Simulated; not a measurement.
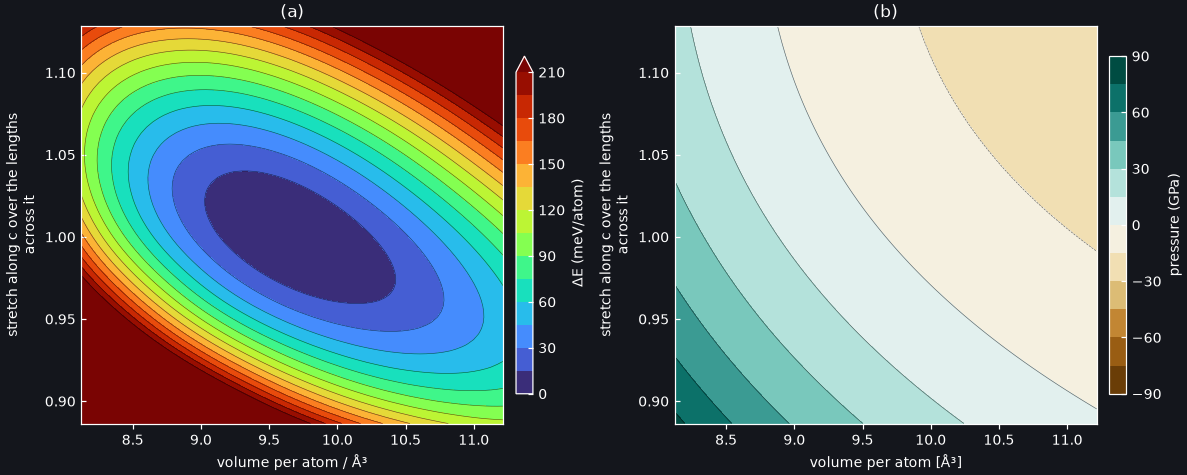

O (Fmmm, No. 69; 2 atoms in the cell). The energy is mapped over volume and the cell's shape. Coordinates scanned: (1) volume per atom; (2) stretch along c over the lengths across it, relative to the relaxed cell. Nothing is relaxed (fractional coordinates fixed). The grid has 7 × 7 points. Points are written as (first, second). Energies are in meV/atom, from the lowest grid point. The runs have no spin polarisation; a magnetic state may lie lower. Theory: DFT LDA, scalar-relativistic, plane waves, PAW. Settings: cutoff 520 eV, k-mesh 22×22×22, gaussian smearing 0.15 eV, no spin polarisation.

Panel (a) is the energy and panel (b) the computed pressure on the same grid.

The picture shows filled contours, one colour for all values above the top of the scale. Between grid points the surface is interpolated.

How does the pressure vary over the map, and what is it at the lowest grid point?

Answer. It runs from −24 GPa at (11.22 Å³, 1.128) to 79 GPa at (8.12 Å³, 0.886). At the lowest grid point, (9.67 Å³, 1.000), it is 0 GPa. The pressure is minus the slope of the energy with volume, so it vanishes at the true minimum, which need not be a grid point.

```csv
"second ↓, first →",8.12,8.64,9.15,9.67,10.19,10.70,11.22
1.128,18,5,−5,−12,−18,−22,−24
1.084,23,9,−2,−10,−15,−19,−23
1.041,29,14,3,−5,−12,−16,−20
1.000,37,21,9,0,−7,−12,−16
0.961,48,30,17,7,−1,−7,−11
0.923,62,42,27,16,7,0,−5
0.886,79,56,39,26,16,8,2
```

The run behind this (2 atoms in its input) took 14 min (wall time) on one thread of AMD EPYC 7R43 (Zen 3). Launch command: `dft run input.yaml --threads 1 --pin off --max-ram 2048MiB --backend cpu --events-out ev --progress --plain --runs-dir out`. The host was shared, so the time is rough. The program was a development build.
